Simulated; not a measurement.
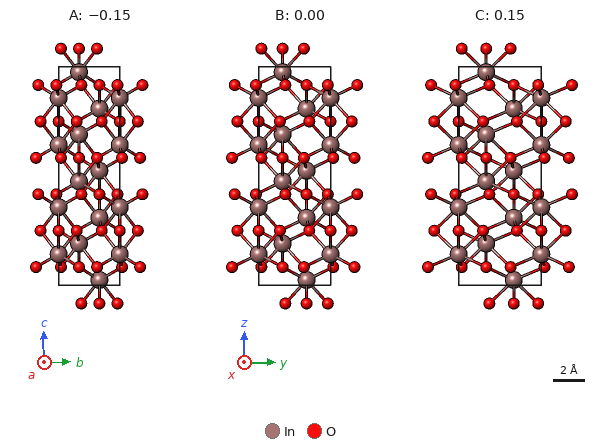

Crystalline In$_{2}$O$_{3}$ (R-3c): the cell is strained along y alone, with the atoms kept at their fractional coordinates. x, y and z are the Cartesian axes of the input. The picture is a ball-and-stick view of the conventional cell (3 times the calculation's cell), repeated 1 × 1 × 1 with one cell outlined, seen along the a axis. Lengths and directions refer to the drawn axes.

All numbers below come from DFT LDA, scalar-relativistic, plane waves, PAW. (plane-wave cutoff 420 eV; k-point mesh 6 × 6 × 6; occupations gaussian; smearing width 0.05 eV; no spin polarisation). Energies (free energies at the smearing named) are counted from the relaxed crystal.

> Rank the frames from lowest to highest energy.

Lowest first: B (the strain 0.00, 0 meV/atom), C (the strain 0.15, 204 meV/atom), A (the strain −0.15, 414 meV/atom). Over the whole scan: of the computed points the lowest is at the strain 0.00, 0 meV/atom. The end points stand at 414 meV/atom (−0.15) and 204 meV/atom (0.15). The distortion takes the space group from R-3c to C2/c. At the strain −0.15 the cell of the drawing goes b 5.462 → 4.860 Å, γ 120.0° → 124.2°.

Run times: 10 of the runs behind this (LDA single point; inputs of 10 atoms) needed 23 to 38 s of wall time each (median 32 s), on 2 threads of Intel Xeon at 2.5 GHz (Skylake/Cascade Lake). The hosts were shared, so the times are rough. The program was a development build.
